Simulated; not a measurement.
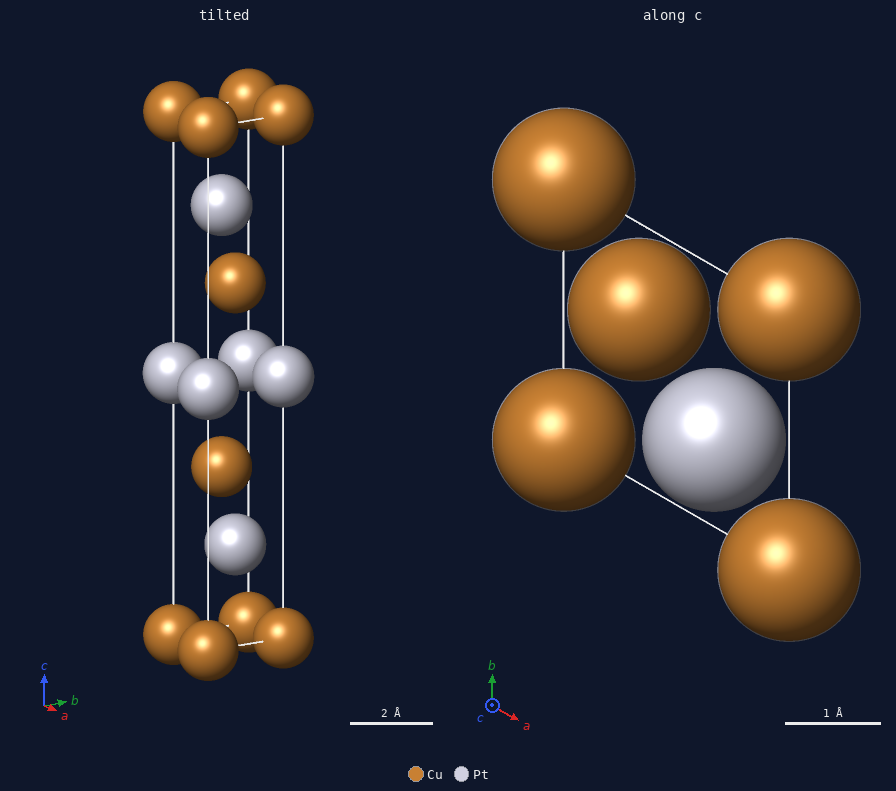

Structure drawing (spheres-only), viewed slightly off an axis and along the c axis. The parallelepiped is the conventional unit cell.

CuPt, space group R-3m (No. 166), a = 2.740 Å, b = 2.740 Å, c = 12.930 Å, α = 90.00°, β = 90.00°, γ = 120.00°. The initial geometry was a structure listed in the Materials Project. Earlier steps of the study may have refined or changed the cell and positions. It was the input of a calculation with the program.

This one geometry was computed with an electronic-structure code (DFT, plane waves, PAW) at four levels of theory: PBE with spin-orbit coupling, PBEsol, r2SCAN and PBE.

> Which level gives the highest pressure at this volume, and what does that say about its equilibrium volume?

Highest: PBE with spin-orbit coupling (-0.3 GPa) and PBE (0.0 GPa), which points to the largest equilibrium volume. Lowest, with the smallest volume: PBEsol (-9.1 GPa). Levels within 0.5 GPa of each other can't be told apart.

> How does the band gap change with the level of theory?

All levels give a metal.

> Collect the results in a table.

| level | cutoff (eV) | k-mesh of the run's cell | gap (eV) | pressure (GPa) |
| --- | --- | --- | --- | --- |
| PBE with spin-orbit coupling | 420 | 18×18×18 | metal | -0.3 |
| PBEsol | 420 | 18×18×18 | metal | -9.1 |
| r2SCAN | 500 | 18×18×18 | metal | -5.7 |
| PBE | 420 | 18×18×18 | metal | 0.0 |

Gaps are taken on the k-mesh, the band path or extra points of each run.

Wall times with 2 atoms in the input: PBEsol single point, 69 s; PBE single point, 88 s; r2SCAN single point, 2.2 min; PBE single point with spin-orbit coupling, 2.6 min. They ran on one thread of Arm Neoverse V2. Launch command: `dft run input.yaml --threads 1 --pin off --max-ram 2560MiB --backend cpu --events-out ev --progress --plain --runs-dir out`. This isn't a like-for-like benchmark. The hosts were shared, so the times are rough. The program was a development build.
